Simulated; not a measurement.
Input of the run:

```
crystal:
  lattice:
    - [4.695963, 0.0, 0.0]
    - [0.0, 4.695963, 0.0]
    - [0.0, 0.0, 8.033789]
  atoms:
    - { symbol: Ba, position: [0.25, 0.25, 0.1704] }
    - { symbol: Ba, position: [0.75, 0.75, 0.8296] }
    - { symbol: I, position: [0.25, 0.25, 0.6522] }
    - { symbol: I, position: [0.75, 0.75, 0.3478] }
    - { symbol: F, position: [0.75, 0.25, 0.0] }
    - { symbol: F, position: [0.25, 0.75, 0.0] }
  symmetry: { tolerance: 0.0003 }
kpoints:
  mp_grid: { grid: [6, 6, 3], shift: [0, 0, 0] }
  band_path:
    path:
      - [0.0, 0.0, 0.0]
      - [0.0, 0.5, 0.0]
      - [0.5, 0.5, 0.0]
      - [0.0, 0.0, 0.0]
      - [0.0, 0.0, 0.5]
      - [0.0, 0.5, 0.5]
      - [0.5, 0.5, 0.5]
      - [0.0, 0.0, 0.5]
      - [0.0, 0.5, 0.0]
      - [0.0, 0.5, 0.5]
      - [0.5, 0.5, 0.0]
    npoints: 6
magnetization:
  spin_polarized: false
scf:
  occupations: { method: fermi_dirac }
  lower_state_search: "off"
  max_iter: 200
hamiltonian:
  pseudopotentials: { kind: paw }
  xc: pbe
basis:
  ecutwfc: 420
  fft_grid_basis: typed
output:
  forces: true
  stress: true
  eigenvalues: true
  bader: true
  populations: true
  elf: true
  write_potential: true
  volumetric_format: npy
  dos:
    e_range: [-12, 8]
    de: 0.05
    projected: { site_lists: { Ba: [Ba], F: [F], I: [I] } }
checkpoint:
  read: saved_state
```

What does the calculation give for the electronic structure? The path is Γ–X–M–Γ–Z–R–A–Z–X–R–M.

An insulator. The gap along this path is 4.01 eV and direct: both edges lie at Γ. Two bands meet at the valence-band top at Γ: it is doubly degenerate (spin aside). The next level lies only 0.17 eV lower. The direct gaps are 5.56 eV at M, 5.35 eV at R and 4.50 eV at Z.

Spin-orbit coupling is left out, which matters for I.

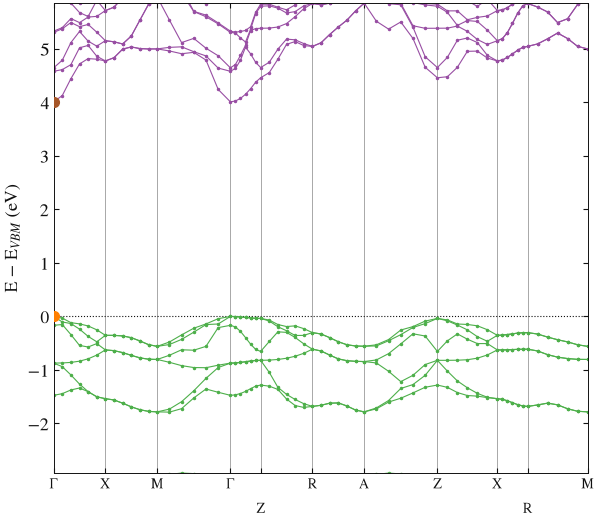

Band structure. Energies are counted from the top of the valence band. The path runs straight from each named point to the next. The path has few k points, so lines between them are rough.

Time and hardware: the calculation behind this (6 atoms in its input) took 86 s (wall time) on one thread (processor not recorded). The program was a development build.
